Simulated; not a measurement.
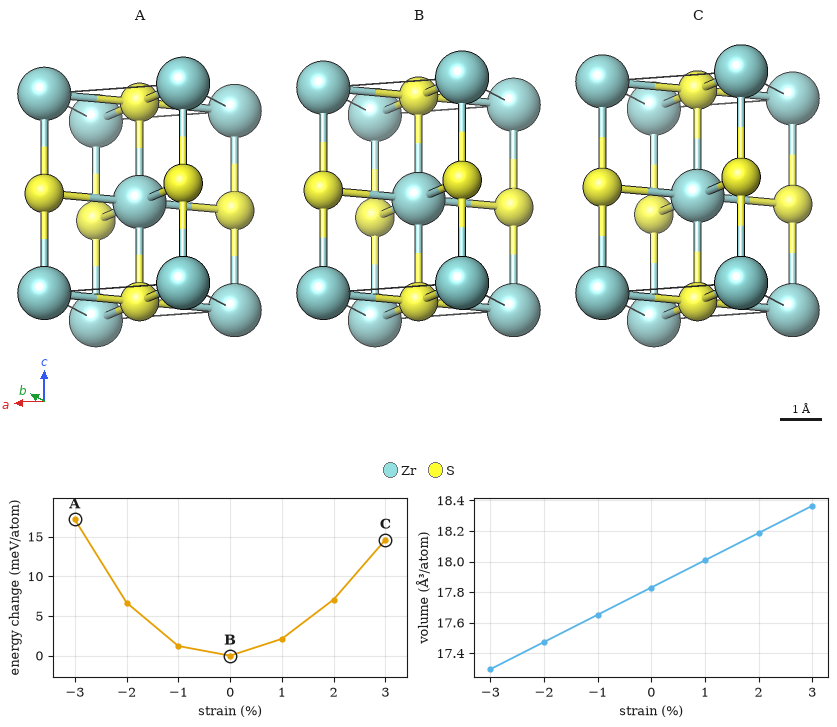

Members of a series of calculations on crystalline ZrS (set up in Fm-3m), marked on the first curve. Style: ball-and-stick. Shown: the cell of the calculation, from a free direction.

The calculation used DFT r2SCAN, scalar-relativistic, plane waves, PAW. Settings: plane-wave cutoff 500 eV; k-point mesh 14 × 14 × 10; occupations gaussian; smearing width 0.1 eV; no spin polarisation.

> Which kind of strain is it, and how does the structure respond?

Strain along c alone, the other axes held, atoms relaxed. A (strain −3.0 %): energy change 17.2 meV/atom, volume 17.30 Å³ per atom. B (strain 0.0 %): energy change 0.0 meV/atom, volume 17.83 Å³ per atom. C (strain 3.0 %): energy change 14.6 meV/atom, volume 18.36 Å³ per atom. The rest compares A with C. The drawn cell changes as follows: a = b unchanged at 3.695 Å, c 5.068 → 5.382 Å (+6.2 %); the volume changes by +6.2 %. Among the bonded contacts that change: S–Zr 2.534 → 2.691 Å.

Cost: 7 of the runs behind this (r2SCAN single point; inputs of 4 atoms) needed 23 to 28 s of wall time each (median 26 s), on one thread of Intel Xeon 6975P-C (Granite Rapids). The hosts were shared with other jobs. The program was a development build.
